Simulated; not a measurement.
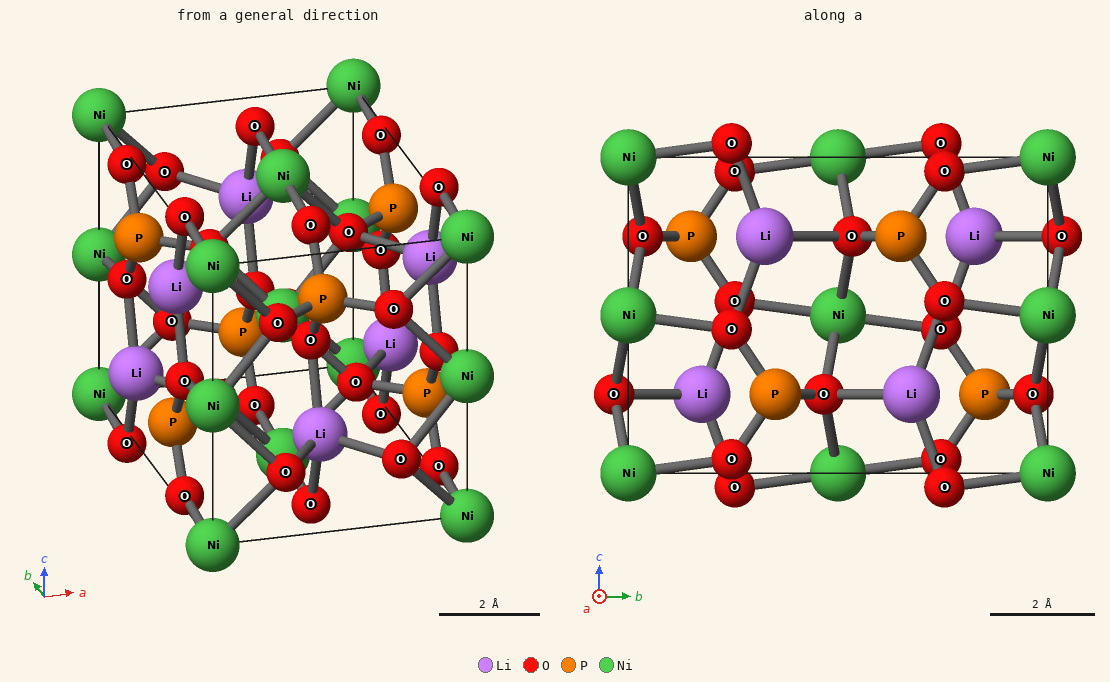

The image is a ball-and-stick drawing of a crystal, viewed from a general direction and along the a axis. The edges of the conventional unit cell are marked.

Lattice: a = 5.326 Å, b = 8.079 Å, c = 6.088 Å, α = 90.00°, β = 90.00°, γ = 90.00°.

Counted as bonded: Li–O up to 2.51 Å, Ni–O up to 2.47 Å, O–P up to 2.01 Å (cut-off distances).

The composition is LiNiPO₄.

Which Bravais lattice does it have?

Base-centred orthorhombic.

Give the coordination environment of Li.

Four O at about 1.9 to 2.1 Å.

What does the coordination shell of P look like?

Four O in a tetrahedral arrangement at about 1.5 Å.

What kind of network do the bonds form?

The bonds build a three-dimensional framework.

Shown is a structure as deposited in the Crystallography Open Database, scaled to 98.2 % of the listed volume, as it stood before any relaxation. It was run through an electronic-structure code as a DFT input.

At this level of theory the cell isn't at rest (force components up to 1.9 eV/Å), so its distances can differ from those at equilibrium, the more so the softer the solid.

Run time: the run behind this (14 atoms in its input) needed 54 s of wall time on one thread of Arm Neoverse V1, with a peak memory of 0.63 GiB. Command: `dft run input.yaml --threads 1 --pin off --max-ram 2560MiB --backend cpu --events-out ev --progress --plain --runs-dir out`. The host was shared, and the program was a development build.
